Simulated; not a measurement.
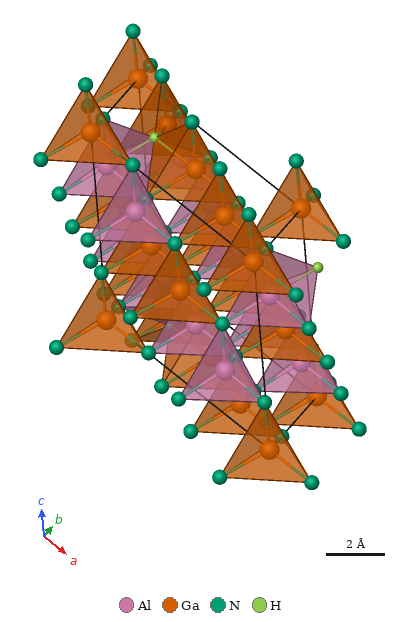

*The starting structure (polyhedral view of the cell of the calculation, seen slightly off an axis; polyhedra are completed across the faces of the cell). An atom can appear more than once, as a periodic image.*

Al8Ga8HN16 (charge +1): geometry relaxation (part 1 of 4)

Al8Ga8HN16 (defect cell, 33 atoms in the cell, total charge +1), computed with DFT PBE, scalar-relativistic, plane waves, PAW, no spin polarisation.

The structure derives from a Materials Project entry. It belongs to a series of runs on one base structure; here: H interstitial, charge +1, atoms relaxed at the host's cell.

### What the program printed
```
Engine: dft, x86_64-unknown-linux-gnu
Pseudopotentials: kind: paw
Pseudopotential: Al, paw, valence charge 3, recommended cutoff 420 eV (normal), Al.paw
Pseudopotential: Ga, paw, valence charge 13, recommended cutoff 420 eV (normal), Ga.paw
Pseudopotential: N, paw, valence charge 5, recommended cutoff 420 eV (normal), N.paw
Pseudopotential: H, paw, valence charge 1, recommended cutoff 420 eV (normal), H.paw
Functional definition: PBE
  parameter kappa = 0.804
  parameter beta = 0.06672455060314922
  exchange = pbe_x(kappa = kappa, mu = beta*pi^2/3)
  correlation = pbe_c(beta = beta)
Crystal: 33 atoms, lattice volume = 358.407 Å³
Basis set: ecut = 420 eV, 6979 PW (Γ), exchange–correlation on 108×108×108 points (8 copies of the dense FFT grid, shifted against one another)
Bands: 137, of which v1, the nominal top of the filled ones, is band 104 counted from 1 (103 counted from 0)
Symmetry: 1 space group operations
Space group: P1 (ITA 1), of the structure as read, at distance tolerance 7.1e-5 Å
k-points: 4 of 8 (time reversal used)
Non-local potential: Al, projectors of the file, l = 0: 2, l = 1: 2, l = 2: 1
Non-local potential: Ga, projectors of the file, l = 0: 2, l = 1: 2, l = 2: 3, l = 3: 1
Non-local potential: N, projectors of the file, l = 0: 2, l = 1: 2, l = 2: 1
Non-local potential: H, projectors of the file, l = 0: 2, l = 1: 1
PAW form: soft (Blöchl's): semilocal exchange-correlation on the pseudo side does not see the compensation charge
PAW one-centre angular grid: Al, 110 points (default); XC on 64 Gauss nodes
PAW one-centre angular grid: Ga, 590 points (default); XC on 64 Gauss nodes
PAW one-centre angular grid: N, 110 points (default); XC on 64 Gauss nodes
PAW one-centre angular grid: H, 110 points (default); XC on 64 Gauss nodes
Initial density: superposition of atomic densities (neutral atoms scaled as one to the charged cell's electrons: chi_scale 0, normalization atom), corrected by the library's trained network
Initial wavefunctions: pseudopotential atomic-orbital guess
Functional: x = pbe(κ = 0.804, μ = 0.2195149727645171), c = pbe(β = 0.06672455060314922)
SCF iter   1: F=—  HF=-40759.019055 eV  |F-HF|=—  |Δ(HF+E_count)|=         —  Δρ=2.25e-2  dr2=2.49e0  ethr=1.77e-3  ⟨swp⟩=6.0  Hψ=2100  notcnv=0  defer=48
preconditioner: auto → Resta (q_TF=auto, 2.492 Å⁻¹)  ε∞=4.2  [insulator: Δε(μ)=1.237 eV  Ē_g=15.794 eV  σ=0.010 eV  W_gap=1.00  n_scr=86 (ndim 8)  ℏωp=28.3 eV  f_vac=0.000  D(μ)=0.00/eV (n_scr^D=0)  ε∞_Penn≈4.2]
SCF iter   2: F=—  HF=-40758.418517 eV  |F-HF|=—  |Δ(HF+E_count)|=   6.01e-1  Δρ=9.72e-3  dr2=5.55e-1  ethr=1.20e-3  ⟨swp⟩=3.8  Hψ=937  notcnv=0  defer=115
SCF iter   3: F=—  HF=-40758.271862 eV  |F-HF|=—  |Δ(HF+E_count)|=   1.47e-1  Δρ=3.12e-3  dr2=3.60e-2  ethr=2.67e-4  ⟨swp⟩=3.0  Hψ=806  notcnv=0  defer=115
SCF iter   4: F=—  HF=-40758.249475 eV  |F-HF|=—  |Δ(HF+E_count)|=   2.24e-2  Δρ=1.25e-3  dr2=4.08e-3  ethr=1.73e-5  ⟨swp⟩=3.5  Hψ=1080  notcnv=0  defer=113
SCF iter   5: F=—  HF=-40758.250287 eV  |F-HF|=—  |Δ(HF+E_count)|=   8.11e-4  Δρ=3.40e-4  dr2=6.59e-4  ethr=1.96e-6  ⟨swp⟩=2.2  Hψ=850  notcnv=0  defer=113
SCF iter   6: F=—  HF=-40758.250157 eV  |F-HF|=—  |Δ(HF+E_count)|=   1.29e-4  Δρ=5.55e-5  dr2=1.19e-5  ethr=3.17e-7  ⟨swp⟩=2.0  Hψ=705  notcnv=0  defer=113
SCF iter   7: F=-40758.250158 eV  HF=-40758.250163 eV  |F-HF|=4.52e-6  |Δ(HF+E_count)|=   5.66e-6  Δρ=3.11e-5  dr2=2.34e-6  ethr=5.73e-9  ⟨swp⟩=20.2  Hψ=5704  notcnv=0
SCF 1 converged in 7 iterations: F = -40758.250158 eV  dr2 = 2.34e-6
  greatest PAW one-centre occupation: 0.995 electrons in one spin orbital (limit 2), on the Ga atom at site 8 (counted from 0), in its partial waves of l = 2
relax step   1: F+E_penalty+E_count = -40758.25015829 eV  Δ(F+E_penalty+E_count) = +0.000e0 eV  max|allowed force component| = 1.656e0 eV/Å  Δτ_max = 0.0000 Å  (7 SCF iters, dr2 threshold 1.56e-5 eV, accepted)
Initial density: handed on by an earlier stage of this run
Initial wavefunctions: those handed on with the density
iter 1 solved again at ethr=7.37e-5 eV; its pass at ethr=3.10e-3 eV (dr2=1.53e-1 eV) is discarded
SCF iter   1: F=—  HF=-40758.573812 eV  |F-HF|=—  |Δ(HF+E_count)|=         —  Δρ=7.46e-3  dr2=1.51e-1  ethr=7.37e-5  ⟨swp⟩=1.8  Hψ=1617  notcnv=0  defer=112
preconditioner: auto → Resta (q_TF=auto, 2.492 Å⁻¹)  ε∞=4.4  [insulator: Δε(μ)=0.905 eV  Ē_g=15.430 eV  σ=0.010 eV  W_gap=1.00  n_scr=86 (ndim 8)  ℏωp=28.3 eV  f_vac=0.000  D(μ)=0.00/eV (n_scr^D=0)  ε∞_Penn≈4.4]
SCF iter   2: F=—  HF=-40758.542755 eV  |F-HF|=—  |Δ(HF+E_count)|=   3.11e-2  Δρ=3.71e-3  dr2=3.98e-2  ethr=7.28e-5  ⟨swp⟩=2.0  Hψ=456  notcnv=0  defer=112
SCF iter   3: F=—  HF=-40758.533785 eV  |F-HF|=—  |Δ(HF+E_count)|=   8.97e-3  Δρ=4.54e-4  dr2=6.50e-4  ethr=1.91e-5  ⟨swp⟩=3.0  Hψ=853  notcnv=0  defer=112
SCF iter   4: F=—  HF=-40758.533755 eV  |F-HF|=—  |Δ(HF+E_count)|=   3.06e-5  Δρ=2.67e-4  dr2=1.61e-4  ethr=3.13e-7  ⟨swp⟩=2.0  Hψ=914  notcnv=0  defer=112
SCF iter   5: F=—  HF=-40758.533611 eV  |F-HF|=—  |Δ(HF+E_count)|=   1.44e-4  Δρ=5.22e-5  dr2=9.69e-6  ethr=7.75e-8  ⟨swp⟩=2.0  Hψ=849  notcnv=0  defer=112
SCF iter   6: F=-40758.533612 eV  HF=-40758.533612 eV  |F-HF|=3.95e-7  |Δ(HF+E_count)|=   1.22e-6  Δρ=1.49e-5  dr2=9.57e-7  ethr=4.66e-9  ⟨swp⟩=19.0  Hψ=5092  notcnv=0
SCF 2 converged in 6 iterations: F = -40758.533612 eV  dr2 = 9.57e-7
[... from here on the iterations of each SCF are left out, up to the last one ...]
relax step   2: F+E_penalty+E_count = -40758.53361219 eV  Δ(F+E_penalty+E_count) = -2.835e-1 eV  max|allowed force component| = 7.569e-1 eV/Å  Δτ_max = 0.0724 Å  (6 SCF iters, dr2 threshold 1.00e-4 eV, accepted)
preconditioner: auto → Resta (q_TF=auto, 2.492 Å⁻¹)  ε∞=4.4  [insulator: Δε(μ)=1.247 eV  Ē_g=15.420 eV  σ=0.010 eV  W_gap=1.00  n_scr=86 (ndim 8)  ℏωp=28.3 eV  f_vac=0.000  D(μ)=0.00/eV (n_scr^D=0)  ε∞_Penn≈4.4]
SCF 3 converged in 6 iterations: F = -40758.677870 eV  dr2 = 1.10e-6
relax step   3: F+E_penalty+E_count = -40758.67787043 eV  Δ(F+E_penalty+E_count) = -1.443e-1 eV  max|allowed force component| = 7.413e-1 eV/Å  Δτ_max = 0.1181 Å  (6 SCF iters, dr2 threshold 3.58e-5 eV, accepted)
preconditioner: auto → Resta (q_TF=auto, 2.492 Å⁻¹)  ε∞=4.4  [insulator: Δε(μ)=1.773 eV  Ē_g=15.416 eV  σ=0.010 eV  W_gap=1.00  n_scr=86 (ndim 8)  ℏωp=28.3 eV  f_vac=0.000  D(μ)=0.00/eV (n_scr^D=0)  ε∞_Penn≈4.4]
SCF 4 converged in 6 iterations: F = -40758.923948 eV  dr2 = 1.25e-6
relax step   4: F+E_penalty+E_count = -40758.92394781 eV  Δ(F+E_penalty+E_count) = -2.461e-1 eV  max|allowed force component| = 1.570e0 eV/Å  Δτ_max = 0.1963 Å  (6 SCF iters, dr2 threshold 1.00e-4 eV, accepted)
preconditioner: auto → Resta (q_TF=auto, 2.492 Å⁻¹)  ε∞=4.4  [insulator: Δε(μ)=2.537 eV  Ē_g=15.431 eV  σ=0.010 eV  W_gap=1.00  n_scr=86 (ndim 8)  ℏωp=28.3 eV  f_vac=0.000  D(μ)=0.00/eV (n_scr^D=0)  ε∞_Penn≈4.4]
SCF 5 converged in 6 iterations: F = -40759.451251 eV  dr2 = 1.59e-6
relax step   5: F+E_penalty+E_count = -40759.45125142 eV  Δ(F+E_penalty+E_count) = -5.273e-1 eV  max|allowed force component| = 2.759e0 eV/Å  Δτ_max = 0.1906 Å  (6 SCF iters, dr2 threshold 1.00e-4 eV, accepted)
preconditioner: auto → Resta (q_TF=auto, 2.492 Å⁻¹)  ε∞=4.3  [insulator: Δε(μ)=3.453 eV  Ē_g=15.472 eV  σ=0.010 eV  W_gap=1.00  n_scr=86 (ndim 8)  ℏωp=28.3 eV  f_vac=0.000  D(μ)=0.00/eV (n_scr^D=0)  ε∞_Penn≈4.3]
SCF 6 converged in 5 iterations: F = -40760.244287 eV  dr2 = 2.04e-5
relax step   6: F+E_penalty+E_count = -40760.24428697 eV  Δ(F+E_penalty+E_count) = -7.930e-1 eV  max|allowed force component| = 3.319e0 eV/Å  Δτ_max = 0.1977 Å  (5 SCF iters, dr2 threshold 1.00e-4 eV, accepted)
preconditioner: auto → Resta (q_TF=auto, 2.492 Å⁻¹)  ε∞=4.3  [insulator: Δε(μ)=3.899 eV  Ē_g=15.530 eV  σ=0.010 eV  W_gap=1.00  n_scr=86 (ndim 8)  ℏωp=28.3 eV  f_vac=0.000  D(μ)=0.00/eV (n_scr^D=0)  ε∞_Penn≈4.3]
SCF 7 converged in 6 iterations: F = -40760.593909 eV  dr2 = 3.63e-6
relax step   7: F+E_penalty+E_count = -40760.59390906 eV  Δ(F+E_penalty+E_count) = -3.496e-1 eV  max|allowed force component| = 4.309e0 eV/Å  Δτ_max = 0.1955 Å  (6 SCF iters, dr2 threshold 1.00e-4 eV, accepted)
preconditioner: auto → Resta (q_TF=auto, 2.492 Å⁻¹)  ε∞=4.3  [insulator: Δε(μ)=3.976 eV  Ē_g=15.532 eV  σ=0.010 eV  W_gap=1.00  n_scr=86 (ndim 8)  ℏωp=28.3 eV  f_vac=0.000  D(μ)=0.00/eV (n_scr^D=0)  ε∞_Penn≈4.3]
SCF 8 converged in 5 iterations: F = -40760.829303 eV  dr2 = 2.67e-5
relax step   8: F+E_penalty+E_count = -40760.82930293 eV  Δ(F+E_penalty+E_count) = -2.354e-1 eV  max|allowed force component| = 7.267e-1 eV/Å  Δτ_max = 0.1718 Å  (5 SCF iters, dr2 threshold 1.00e-4 eV, accepted)
preconditioner: auto → Resta (q_TF=auto, 2.492 Å⁻¹)  ε∞=4.3  [insulator: Δε(μ)=3.978 eV  Ē_g=15.528 eV  σ=0.010 eV  W_gap=1.00  n_scr=86 (ndim 8)  ℏωp=28.3 eV  f_vac=0.000  D(μ)=0.00/eV (n_scr^D=0)  ε∞_Penn≈4.3]
SCF 9 converged in 5 iterations: F = -40760.916655 eV  dr2 = 3.25e-5
relax step   9: F+E_penalty+E_count = -40760.91665481 eV  Δ(F+E_penalty+E_count) = -8.735e-2 eV  max|allowed force component| = 2.410e-1 eV/Å  Δτ_max = 0.2000 Å  (5 SCF iters, dr2 threshold 3.30e-5 eV, accepted)
preconditioner: auto → Resta (q_TF=auto, 2.492 Å⁻¹)  ε∞=4.3  [insulator: Δε(μ)=3.998 eV  Ē_g=15.535 eV  σ=0.010 eV  W_gap=1.00  n_scr=86 (ndim 8)  ℏωp=28.3 eV  f_vac=0.000  D(μ)=0.00/eV (n_scr^D=0)  ε∞_Penn≈4.3]
SCF 10 converged in 6 iterations: F = -40760.966648 eV  dr2 = 1.92e-6
relax step  10: F+E_penalty+E_count = -40760.96664807 eV  Δ(F+E_penalty+E_count) = -4.999e-2 eV  max|allowed force component| = 6.591e-1 eV/Å  Δτ_max = 0.2000 Å  (6 SCF iters, dr2 threshold 3.63e-6 eV, accepted)
preconditioner: auto → Resta (q_TF=auto, 2.492 Å⁻¹)  ε∞=4.3  [insulator: Δε(μ)=4.028 eV  Ē_g=15.527 eV  σ=0.010 eV  W_gap=1.00  n_scr=86 (ndim 8)  ℏωp=28.3 eV  f_vac=0.000  D(μ)=0.00/eV (n_scr^D=0)  ε∞_Penn≈4.3]
SCF 11 converged in 5 iterations: F = -40761.060700 eV  dr2 = 6.54e-6
relax step  11: F+E_penalty+E_count = -40761.06069964 eV  Δ(F+E_penalty+E_count) = -9.405e-2 eV  max|allowed force component| = 1.158e0 eV/Å  Δτ_max = 0.1946 Å  (5 SCF iters, dr2 threshold 4.78e-5 eV, accepted)
preconditioner: auto → Resta (q_TF=auto, 2.492 Å⁻¹)  ε∞=4.3  [insulator: Δε(μ)=4.060 eV  Ē_g=15.530 eV  σ=0.010 eV  W_gap=1.00  n_scr=86 (ndim 8)  ℏωp=28.3 eV  f_vac=0.000  D(μ)=0.00/eV (n_scr^D=0)  ε∞_Penn≈4.3]
SCF 12 converged in 5 iterations: F = -40761.161626 eV  dr2 = 1.00e-5
relax step  12: F+E_penalty+E_count = -40761.16162580 eV  Δ(F+E_penalty+E_count) = -1.009e-1 eV  max|allowed force component| = 1.337e0 eV/Å  Δτ_max = 0.2000 Å  (5 SCF iters, dr2 threshold 1.00e-4 eV, accepted)
preconditioner: auto → Resta (q_TF=auto, 2.492 Å⁻¹)  ε∞=4.3  [insulator: Δε(μ)=4.086 eV  Ē_g=15.534 eV  σ=0.010 eV  W_gap=1.00  n_scr=86 (ndim 8)  ℏωp=28.3 eV  f_vac=0.000  D(μ)=0.00/eV (n_scr^D=0)  ε∞_Penn≈4.3]
SCF 13 converged in 6 iterations: F = -40761.274255 eV  dr2 = 2.84e-6
relax step  13: F+E_penalty+E_count = -40761.27425520 eV  Δ(F+E_penalty+E_count) = -1.126e-1 eV  max|allowed force component| = 3.378e-1 eV/Å  Δτ_max = 0.2000 Å  (6 SCF iters, dr2 threshold 1.00e-4 eV, accepted)
preconditioner: auto → Resta (q_TF=auto, 2.492 Å⁻¹)  ε∞=4.3  [insulator: Δε(μ)=4.061 eV  Ē_g=15.539 eV  σ=0.010 eV  W_gap=1.00  n_scr=86 (ndim 8)  ℏωp=28.3 eV  f_vac=0.000  D(μ)=0.00/eV (n_scr^D=0)  ε∞_Penn≈4.3]
SCF 14 converged in 6 iterations: F = -40761.276803 eV  dr2 = 4.29e-7
relax step  14: F+E_penalty+E_count = -40761.27680251 eV  Δ(F+E_penalty+E_count) = -2.547e-3 eV  max|allowed force component| = 2.409e-1 eV/Å  Δτ_max = 0.0802 Å  (6 SCF iters, dr2 threshold 7.28e-6 eV, accepted)
preconditioner: auto → Resta (q_TF=auto, 2.492 Å⁻¹)  ε∞=4.3  [insulator: Δε(μ)=4.072 eV  Ē_g=15.539 eV  σ=0.010 eV  W_gap=1.00  n_scr=86 (ndim 8)  ℏωp=28.3 eV  f_vac=0.000  D(μ)=0.00/eV (n_scr^D=0)  ε∞_Penn≈4.3]
SCF 15 converged in 5 iterations: F = -40761.284631 eV  dr2 = 1.92e-6
relax step  15: F+E_penalty+E_count = -40761.28463090 eV  Δ(F+E_penalty+E_count) = -7.828e-3 eV  max|allowed force component| = 3.726e-2 eV/Å  Δτ_max = 0.0225 Å  (5 SCF iters, dr2 threshold 3.70e-6 eV, accepted)
SCF iter   1: F=—  HF=-40761.285023 eV  |F-HF|=—  |Δ(HF+E_count)|=         —  Δρ=4.12e-4  dr2=2.78e-4  ethr=1.35e-6  ⟨swp⟩=2.0  Hψ=1100  notcnv=0  defer=112
SCF iter   2: F=—  HF=-40761.284946 eV  |F-HF|=—  |Δ(HF+E_count)|=   7.67e-5  Δρ=1.97e-4  dr2=6.02e-5  ethr=1.34e-7  ⟨swp⟩=2.0  Hψ=658  notcnv=0  defer=112
SCF iter   3: F=—  HF=-40761.284846 eV  |F-HF|=—  |Δ(HF+E_count)|=   9.95e-5  Δρ=3.38e-5  dr2=3.46e-6  ethr=2.90e-8  ⟨swp⟩=2.0  Hψ=849  notcnv=0  defer=112
SCF iter   4: F=—  HF=-40761.284846 eV  |F-HF|=—  |Δ(HF+E_count)|=   7.14e-9  Δρ=1.22e-5  dr2=5.44e-7  ethr=1.66e-9  ⟨swp⟩=2.0  Hψ=852  notcnv=0  defer=112
SCF iter   5: F=-40761.284846 eV  HF=-40761.284846 eV  |F-HF|=4.42e-8  |Δ(HF+E_count)|=   4.71e-8  Δρ=4.85e-6  dr2=8.99e-8  ethr=4.81e-11  ⟨swp⟩=14.8  Hψ=3654  notcnv=0
SCF 16 converged in 5 iterations: F = -40761.284846 eV  dr2 = 8.99e-8
relax step  16: F+E_penalty+E_count = -40761.28484637 eV  Δ(F+E_penalty+E_count) = -2.155e-4 eV  max|allowed force component| = 1.810e-2 eV/Å  Δτ_max = 0.0043 Å  (5 SCF iters, accepted)
```

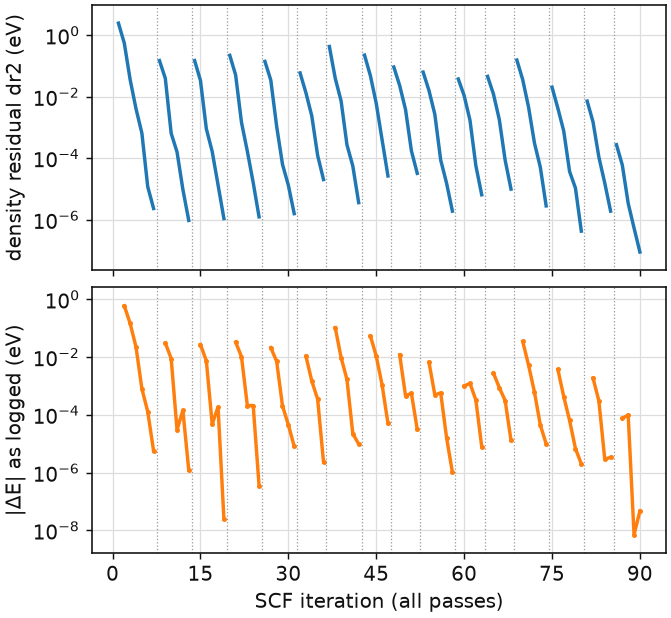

*Convergence of the self-consistent field: density residual dr2 and size of the energy change against the SCF iteration. The dotted lines part the SCF passes of the relaxation: geometry steps, rejected trials and re-solves on a re-selected basis.*

The 16 passes take 5 to 7 iterations each, 90 in all.

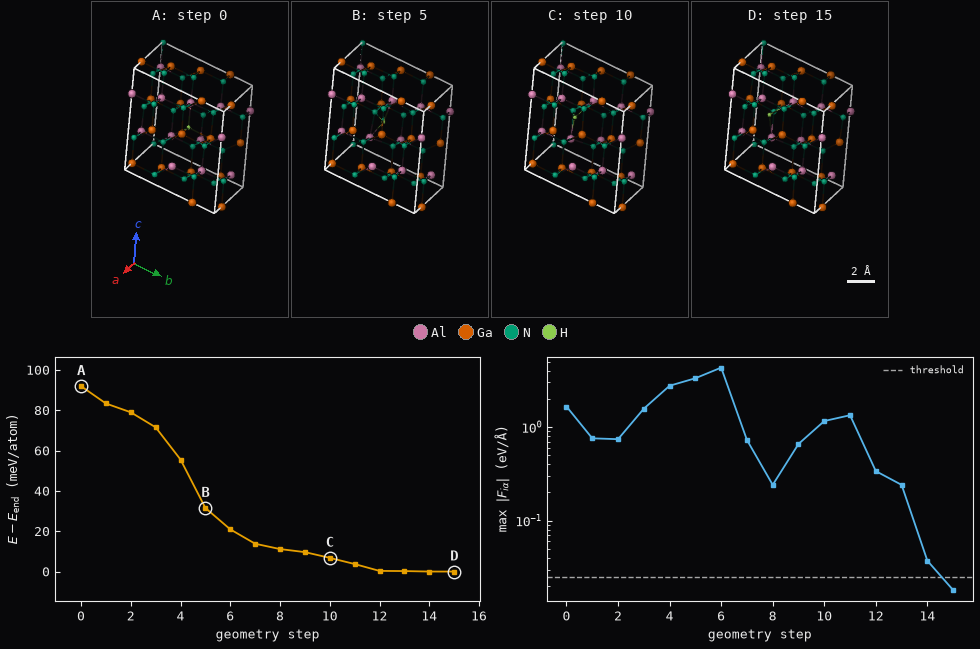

*Frames of the relaxation (ball-and-stick view of the cell of the calculation (origin shifted), seen slightly off an axis) above the curves, on which the letters mark them (the first geometry is step 0 here and step 1 in the log).*

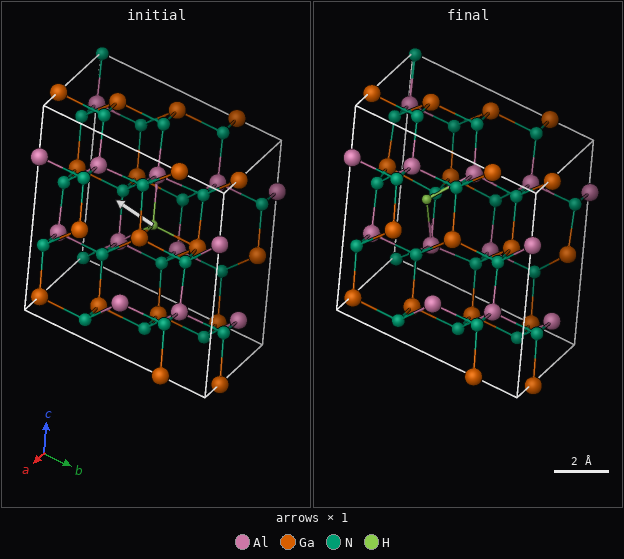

*Before (left) and after (right) the relaxation, at one scale (ball-and-stick view of the cell of the calculation (origin shifted), seen slightly off an axis). The white arrows give the displacements, at true length.*

Over 15 geometry steps the energy falls by 92.0 meV per atom. The largest force component goes from 1.7 to 0.018 eV/Å. The atom that moves furthest is H33 (1.75 Å). By element the largest moves are H 1.75 Å, N 0.20 Å, Al 0.19 Å, Ga 0.09 Å. The lattice vectors keep their values. Distances before and after: Ga12–H33 1.920 → 3.693 Å, N30–H33 2.188 → 1.049 Å, Ga10–H33 1.924 → 2.711 Å, Ga9–N30 1.953 → 2.205 Å. New near contacts form: N30–H33 (2.19 → 1.05 Å). Among the angles that change: N27–Al6–H33 178.7° → 121.2°, N26–Al2–H33 178.1° → 121.2°, N20–Al2–H33 73.1° → 120.7°. (Atoms are counted from 1 in the order of the input.)

```
SCF converged after 5 iterations
Free energy (F): -40761.284846 eV
Harris-Foulkes:  -40761.284846 eV  (|F-HF|=4.42e-8)
Internal energy: -40761.284846 eV  (E = F + TS)
E sigma→0 (E₀):  -40761.284846 eV
Fermi energy:    9.807153 eV
--- Per-component energies (eV) ---
  E_band       = -49.760721
  E_kinetic    = 3240.619558
  E_local      = -19861.326114  (includes V_loc(G=0)·N_el)
  E_nonlocal   = 4236.418448
  E_hartree    = 8975.375478
  E_xc         = -1840.204168
  E_vxc        = -1930.407417  (∫ρ·V_xc dr)
  E_paw        = -21723.514391  (= ΣΔE_a)
  E_vpaw       = -3685.821419  (= ΣTr[D̂ρ^β])
  E_aug_tail   = -0.000122  (compensation charges beyond the density's cutoff)
  E_ewald      = -13788.653534
  E_smearing   = -0.000000  (= −TS)
  E_closure    = -0.000000  (closes the sum)
  E_deformation_potential = 17.270411  (in the stress; not in F)
  Σ components = -40761.284846   (vs F -40761.284846, Δ=0.00e0)
```

Timing: the PBE relaxation behind this (33 atoms in its input) needed 3 min (wall time) on 4 threads of Intel Xeon at 2.7 GHz, with a peak memory of 1.3 GiB. The command was `dft run input.yaml --threads 4 --pin off --max-ram 10240MiB --backend cpu --events-out ev --progress --plain --runs-dir out`. The machine was shared, so the time is rough. The program was a development build.
